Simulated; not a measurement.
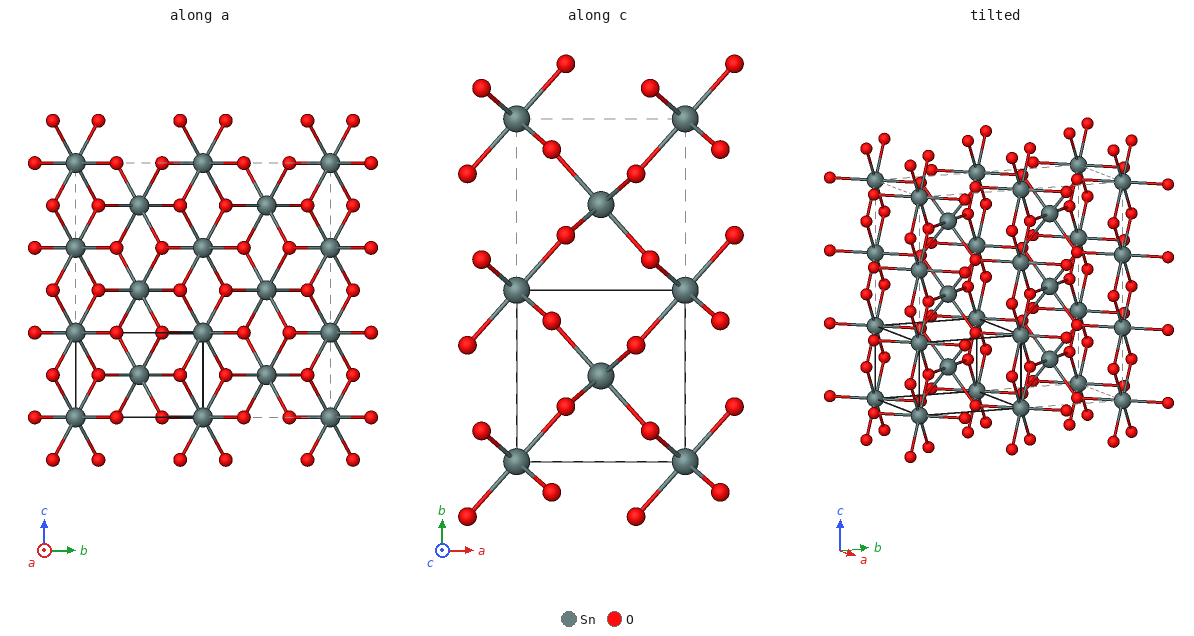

Crystal structure, ball-and-stick style, seen along the a axis, along the c axis and slightly off an axis. The solid frame is a single conventional unit cell within a 1×2×3 block. Some neighbours outside the box are added.

Give a description of the structure.

- It has the composition SnO₂.
- The symmetry is that of Pnnm (No. 58), on a primitive orthorhombic lattice.
- The cell comprises 2 formula units: 2 Sn, 4 O.
- The neighbours of Sn are six O in a distorted octahedral arrangement. The coordination shell of O holds three Sn.
- The bonds build a three-dimensional framework.

The structure was taken from a structure listed in the Materials Project. Earlier steps of the study may have refined or changed the cell and positions. A calculation with the program used it as input.

A run of the PBE single point behind this (6 atoms in its input) took 2.3 s of wall time on one thread of Intel Xeon 6975P-C (Granite Rapids), with a peak memory of 0.45 GiB. The host was shared, and the program was a development build.
